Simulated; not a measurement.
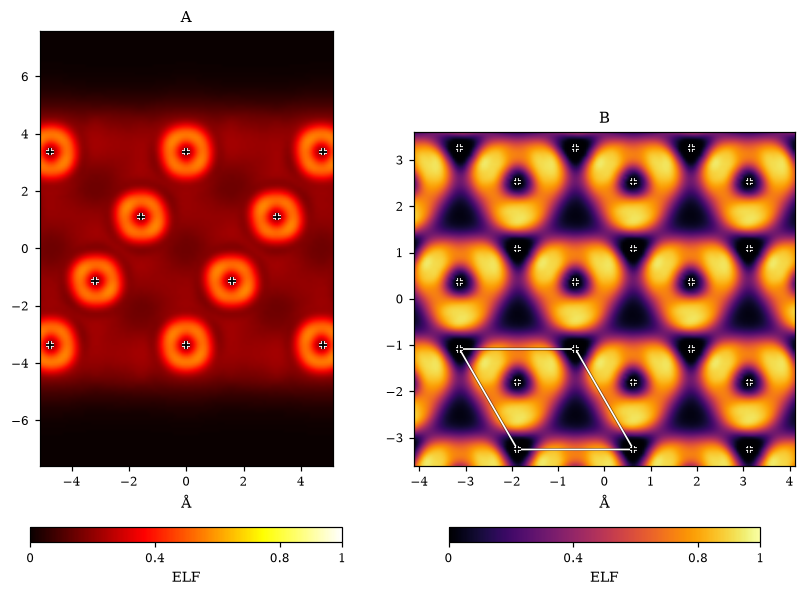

The ELF of 2 systems, each on a plane through atoms (crosses mark nuclei in the plane).

The calculation used DFT PBE+D3(BJ), scalar-relativistic, plane waves, PAW.

System 1: Pd (slab), the (010) plane of the calculation cell, a cut from vacuum to vacuum. 

```yaml
crystal:
  lattice:
    - [4.76361, 0.00000, 0.00000]
    - [-2.38181, 4.12541, 0.00000]
    - [0.00000, 0.00000, 23.73676]
  atoms:
    - { symbol: Pd, position: [0.00000, 0.33333, 0.35809] }
    - { symbol: Pd, position: [0.33333, 0.00000, 0.35809] }
    - { symbol: Pd, position: [0.66667, 0.66667, 0.35809] }
    - { symbol: Pd, position: [0.33333, 0.33333, 0.45270] }
    - { symbol: Pd, position: [0.66667, 0.00000, 0.45270] }
    - { symbol: Pd, position: [0.00000, 0.66667, 0.45270] }
    - { symbol: Pd, position: [0.66667, 0.33333, 0.54720] }
    - { symbol: Pd, position: [0.00000, 0.00000, 0.54720] }
    - { symbol: Pd, position: [0.33333, 0.66667, 0.54720] }
    - { symbol: Pd, position: [0.00000, 0.33333, 0.64296] }
    - { symbol: Pd, position: [0.33333, 0.00000, 0.64296] }
    - { symbol: Pd, position: [0.66667, 0.66667, 0.64296] }
```

System 2: BN, the (001) plane of the conventional cell. Space group R3m; a cell that goes back to a database of computed crystals (as listed there, or changed since), not necessarily the ambient phase.

```
B N
1.0
     2.50611    0.00000    0.00000
    -1.25306    2.17036    0.00000
     0.00000    0.00000    9.88178
B N
3 3
Direct
  0.66667 0.33333 0.33303
  0.33333 0.66667 0.66636
  0.00000 0.00000 0.99970
  0.00000 0.00000 0.33274
  0.66667 0.33333 0.66607
  0.33333 0.66667 0.99940
```

Match each panel to its system.

Panel A is system 1, Pd: the plane holds Pd. Pd–Pd (2.75 Å): the ELF is about 0.20 at the midpoint (no localised pair shows between them). Panel B is system 2, BN: the plane holds B and N. B–N (1.45 Å): the ELF peaks at about 0.95 between the atoms: a shared but strongly polarised pair.

Wall-clock times: PBE+D3(BJ) cell relaxation (2 atoms), 4.7 s on one thread of AMD EPYC 9R45 (Zen 5); PBE+D3(BJ) relaxation (12 atoms), 70 s on 4 threads of Arm Neoverse N1. Launch command of the longer: `dft run input.yaml --threads 4 --pin off --max-ram 10240MiB --backend cpu --events-out ev --progress --plain --runs-dir out`. Each time covers all that its run computed. The hosts were shared with other jobs. The program was a development build.
